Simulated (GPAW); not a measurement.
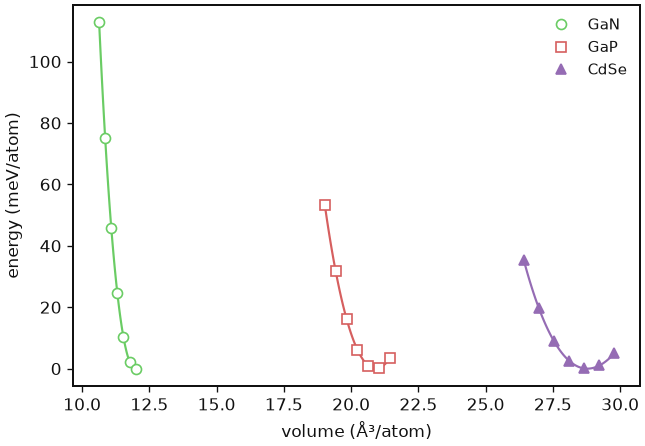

Caption: Energy against volume, with one curve for each compound, for CdSe, GaN and GaP (all in space group P6_3mc (No. 186)).

Settings that differ: GaN: wave cutoff 800 eV, k mesh 7×7×4; GaP: wave cutoff 600 eV, k mesh 6×6×3; CdSe: wave cutoff 600 eV, k mesh 5×5×3.

The fitted equilibrium volumes, smallest first, are GaN 11.975, GaP 20.913, CdSe 28.781 Å³/atom. The fitted bulk moduli, smallest first, are CdSe 49.1, GaP 84.3, GaN 190.9 GPa.

Method: PAW DFT in plane waves, on a grid or in atomic orbitals, no spin polarisation; energies at scaled volumes of the given cell, shape and fractions fixed, counted from the fit's minimum, third-order Birch-Murnaghan fit (GPAW 26.7.0). Level: vdW-DF-cx.

```tsv
setting	value
occupations	Fermi–Dirac
smearing width	0.05 eV
potentials	GPAW PAW data sets (gpaw data 1.2.1)
```

Caveats: the fit and the printed pressures may not fully agree, or the minimum may lie near the end of the range (GaN); the atomic fractions, and in a volume scan the shape, are frozen while scaling, which makes layered, chain and framework solids too stiff.

Cost: 3 timed runs behind this (vdW-DF-cx equation of state; inputs of 4 atoms) took 96 s to 4.1 min of wall time each, on one thread of various Arm Neoverse and Intel Xeon processors. The hosts were shared with other jobs.
